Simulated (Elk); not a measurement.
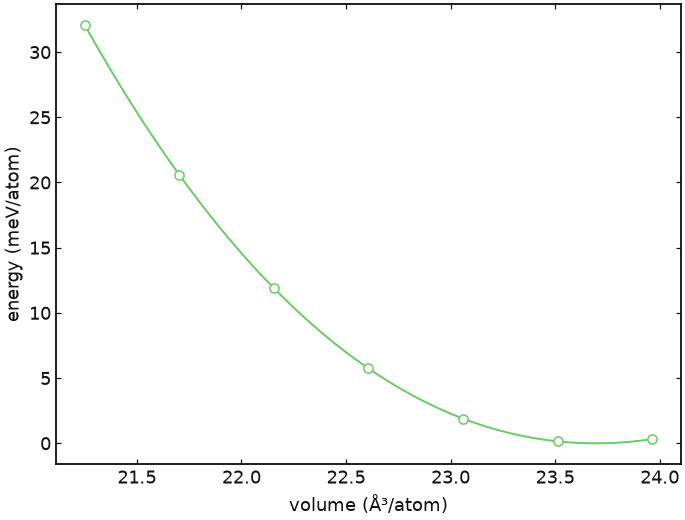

The picture above shows the energy against volume for Mg, space group Fm-3m (No. 225).

Starting cell:
```yaml
crystal:
  lattice:
    - [0.00000, 2.24426, 2.24426]
    - [2.24426, 0.00000, 2.24426]
    - [2.24426, 2.24426, 0.00000]
  atoms:
    - { symbol: Mg, position: [0.00000, 0.00000, 0.00000] }
```

How it was computed, with Elk 11.2.3 (patched build): all-electron LAPW DFT, no spin polarisation; energies at scaled volumes of the given cell, shape and fractions fixed, counted from the fit's minimum, third-order Birch-Murnaghan fit. Level: revPBE.

- k mesh: 10×10×10
- occupations: Fermi–Dirac
- smearing width: 0.05 eV
- potentials: APW+lo converged
- program settings: rgkmax 10

This calculation gives: equilibrium volume 23.69 Å³/atom and bulk modulus 34.2 GPa.

Now the level changes from revPBE to revPBE with D3(BJ). Predict the effect.

The equilibrium volume falls from 23.69 to 21.34 Å³/atom (−10 %) and the bulk modulus rises from 34.2 to 40.6 GPa (+19 %).

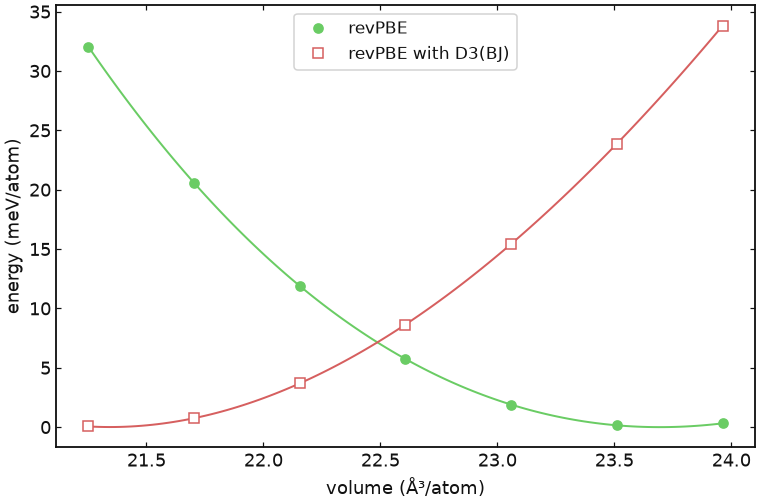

The two results together.

V0 and the bulk modulus come from third-order Birch–Murnaghan fits.

The revPBE equation of state behind this took 56 s of wall time on 4 threads of Intel Xeon Platinum 8488C (Sapphire Rapids). The host was shared, so the time is rough.
